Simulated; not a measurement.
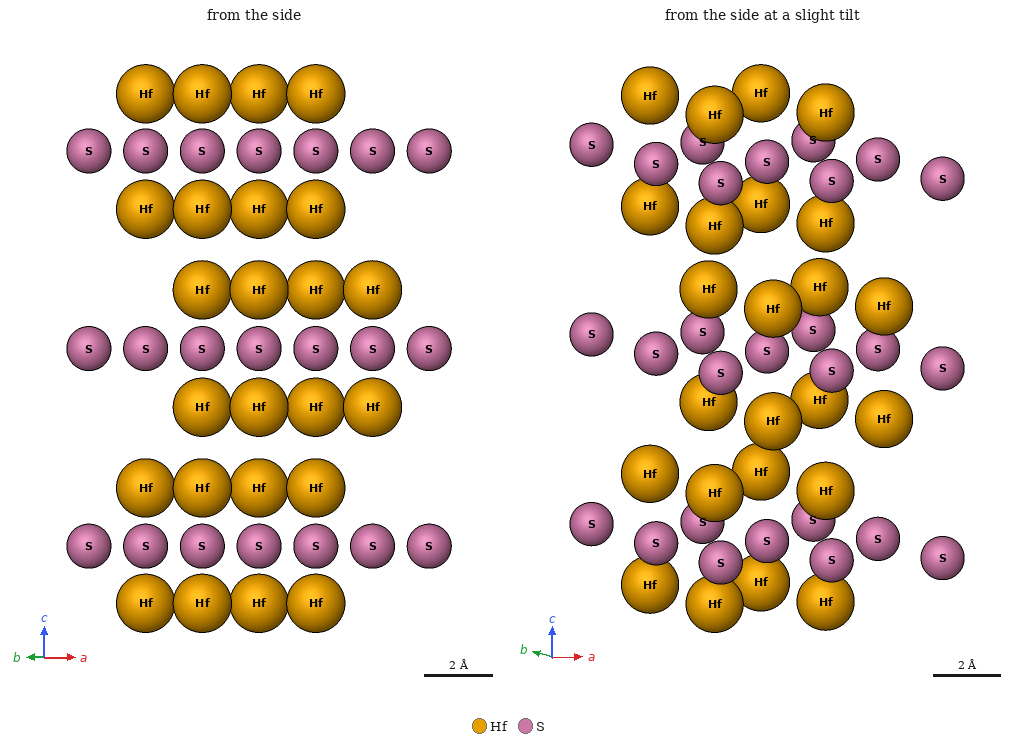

A spheres-only picture of a periodic slab, seen from the side and from the side at a slight tilt. The surface normal points up in side views; the vacuum is left out. 2×2 cells are drawn in the plane, with atoms at the edges repeated.

The cell holds 6 Hf, 3 S. The slab was cut from bulk Hf2S (P6_3/mmc).

### How is each face terminated?

The top face ends in Hf, the bottom face in Hf. The two faces are alike.

### What is the slab's thickness, atom centre to atom centre?

About 15 Å from the lowest to the highest atom.

### Go down through the slab and list the planes.

Nine planes: Hf / S / Hf / Hf / S / Hf / Hf / S / Hf.

### On which plane does the slab lie?

(0 0 1).

All computed values are from DFT PBEsol, scalar-relativistic, plane waves, PAW. Settings: a kinetic-energy cutoff of 420 eV, 12×12×1 k-mesh, Gaussian smearing of 0.1 eV, no spin polarisation.

### Predict the work functions of both surfaces.

4.47 eV on both faces.

Its origin is a structure based on an entry of the Materials Project, from which, or from its relaxed cell, a slab was cut. The atoms were relaxed in a fixed cell with DFT PBEsol, scalar-relativistic, plane waves, PAW.

The PBEsol relaxation behind this (9 atoms in its input) needed 7.8 min of wall time on one thread of Intel Xeon at 2.5 GHz (Skylake/Cascade Lake), with a peak memory of 0.8 GiB. Command: `dft run input.yaml --threads 1 --pin off --max-ram 2560MiB --backend cpu --events-out ev --progress --plain --runs-dir out`. The host was shared with other jobs. The program was a development build.
